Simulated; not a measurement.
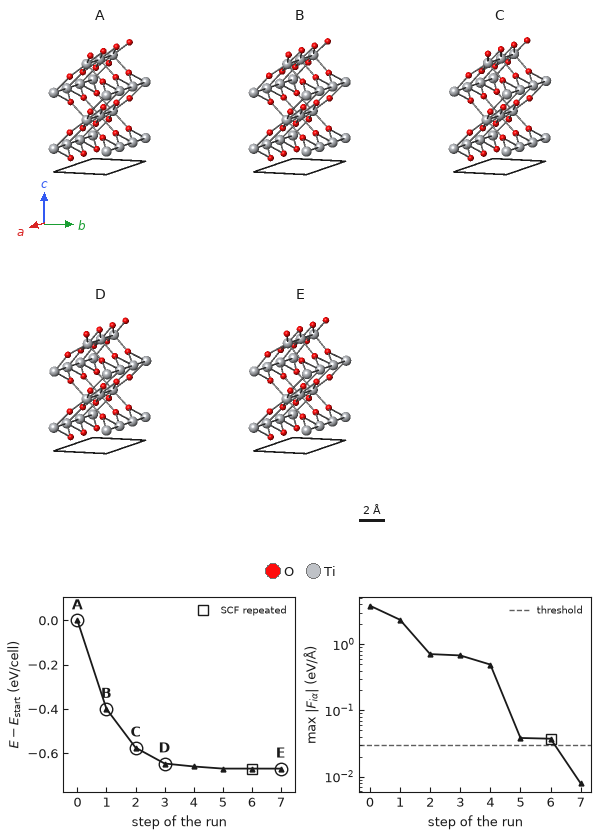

Frames of a constrained relaxation of a slab of composition TiO2 (cut from the P4_2/mnm phase), marked on the history of the run. A ball-and-stick model of the 3 × 1 repeat of the cell, outlined in the plane, without the vacuum, seen slightly off an axis.

Case: clean slab, lower half held. The slab is the (1 0 0) face of TiO2. 6 atoms are held fixed.

Method: DFT PBEsol, scalar-relativistic, plane waves, PAW.

Input
```yaml
crystal:
  lattice:
    - [2.9389940238, 0.0, 0.0]
    - [0.0, 4.5912476139, 0.0]
    - [0.0, 0.0, 25.6826117198]
  atoms:
    - { symbol: O, position: [0.5, 0.1955612559, 0.330963225] }
    - { symbol: Ti, position: [0.0, 0.0, 0.3659234603] }
    - { symbol: O, position: [0.5, 0.8044387441, 0.4008836956] }
    - { symbol: O, position: [0.0, 0.3044387441, 0.4203475848] }
    - { symbol: Ti, position: [0.5, 0.5, 0.4553078201] }
    - { symbol: O, position: [0.0, 0.6955612559, 0.4902680554] }
    - { symbol: O, position: [0.5, 0.1955612559, 0.5097319446] }
    - { symbol: Ti, position: [0.0, 0.0, 0.5446921799] }
    - { symbol: O, position: [0.5, 0.8044387441, 0.5796524152] }
    - { symbol: O, position: [0.0, 0.3044387441, 0.5991163044] }
    - { symbol: Ti, position: [0.5, 0.5, 0.6340765397] }
    - { symbol: O, position: [0.0, 0.6955612559, 0.669036775] }
basis:
  ecutwfc: 420
kpoints:
  mp_grid: { grid: [9, 6, 1] }
hamiltonian:
  xc: pbesol
scf:
  occupations: { method: gaussian, width: 0.05 }
output:
  forces: true
  eigenvalues: true
  write_density: true
  write_potential: true
  elf: true
  volumetric_format: npy
relax:
  adjacent_minimum: "off"
  f_tol: 0.03
  max_steps: 70
  constraints: [{ sites: [0, 1, 2, 3, 4, 5] }]
efield:
  axis: 3
  dipole_correction: true
  ramp_width: 0.04
```

Launched with:
```bash
dft run input.yaml --threads 2 --pin off --max-ram 5120MiB --backend cpu --events-out ev --progress --plain --runs-dir out
```

Question: What happens along the run?

Answer: Over 6 accepted moves (7 points after the start) the energy falls by 0.669 eV per cell of the calculation. Largest force component left free by the constraints: 3.8 eV/Å at the start, 0.0079 eV/Å at the end. 1 step only repeated the SCF at the same geometry. O12 moves most: 0.32 Å at 78° to the normal (+c side). By element the largest moves are O 0.32 Å, Ti 0.10 Å. The cell stays as it was. Near-neighbour distances that change, for instance: O9–Ti11 1.977 → 1.832 Å, Ti8–O10 1.977 → 1.857 Å, Ti11–O12 1.942 → 1.834 Å, O10–Ti11 1.942 → 2.046 Å. Among the angles between lasting bonds that change: Ti11–O12–Ti11 98.3° → 106.5°, Ti11–O10–Ti11 98.3° → 91.8°, Ti8–O9–Ti8 98.3° → 95.0°. The run took 5.7 min on 2 threads of Intel(R) Xeon(R) Processor @ 2.50GHz (Skylake/Cascade Lake), with other jobs on the host, peak memory 0.76 GiB. From step 0 to 1: O12 moves most (0.17 Å), energy −0.399 eV per cell of the calculation. From step 1 to 2: O9 moves most (0.12 Å), energy −0.175 eV per cell of the calculation. From step 2 to 3: O12 moves most (0.18 Å), energy −71.6 meV per cell of the calculation. From step 3 to 7: O12 moves most (0.05 Å), energy −23.1 meV per cell of the calculation.

```json
{"step": "0", "E − E(0), meV/atom": "0.00", "largest force component, eV/Å": "3.8367", "note": ""}
{"step": "1", "E − E(0), meV/atom": "-33.28", "largest force component, eV/Å": "2.3487", "note": ""}
{"step": "2", "E − E(0), meV/atom": "-47.83", "largest force component, eV/Å": "0.7103", "note": ""}
{"step": "3", "E − E(0), meV/atom": "-53.80", "largest force component, eV/Å": "0.6782", "note": ""}
{"step": "4", "E − E(0), meV/atom": "-54.91", "largest force component, eV/Å": "0.4934", "note": ""}
{"step": "5", "E − E(0), meV/atom": "-55.71", "largest force component, eV/Å": "0.0383", "note": ""}
{"step": "6", "E − E(0), meV/atom": "-55.71", "largest force component, eV/Å": "0.0373", "note": "same geometry, SCF repeated"}
{"step": "7", "E − E(0), meV/atom": "-55.72", "largest force component, eV/Å": "0.0079", "note": ""}
```
